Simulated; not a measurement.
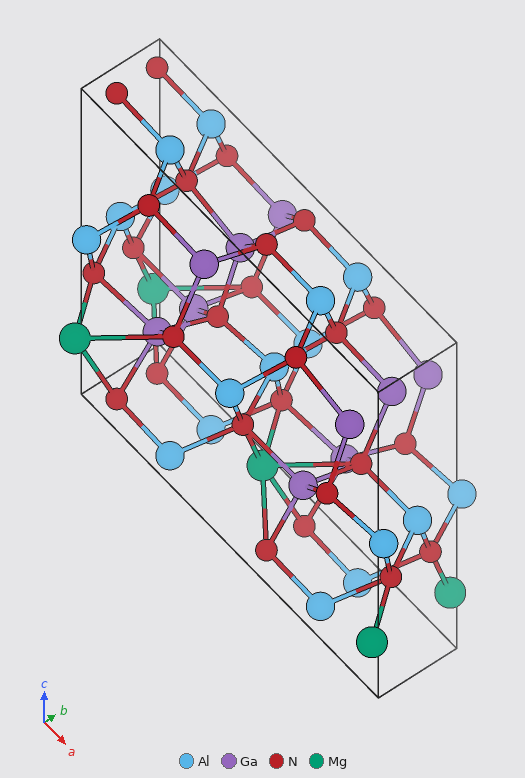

The figure gives a ball-and-stick picture of the atoms, viewed slightly off an axis. The frame is the conventional unit cell; atoms at its boundary are shown with their periodic copies.

Cell dimensions are a = 10.29 Å, b = 6.34 Å, c = 7.53 Å, α = 90.00°, β = 133.11°, γ = 90.00°.

The composition is MgAl4Ga4N8.

> Give the crystal system and centring.

Base-centred monoclinic.

> Describe the coordination of Ga.

Four N in a distorted tetrahedral arrangement at about 1.8 to 2.1 Å.

> Describe the environment of the Al atoms.

Four N in a distorted tetrahedral arrangement at about 1.8 to 2.0 Å.

> What kind of network do the bonds form?

The bonds build a three-dimensional framework.

Starting structure: a structure listed in the Materials Project, repeated into a supercell with a point defect put in. Later steps of the study changed the cell or its atoms. It was the input of a calculation with the program.

The PBE path search behind this (17 atoms in its input) took 94 s of wall time on 4 threads of Intel Xeon 6975P-C (Granite Rapids), with a peak memory of 1.1 GiB. The host was shared, and the program was a development build.
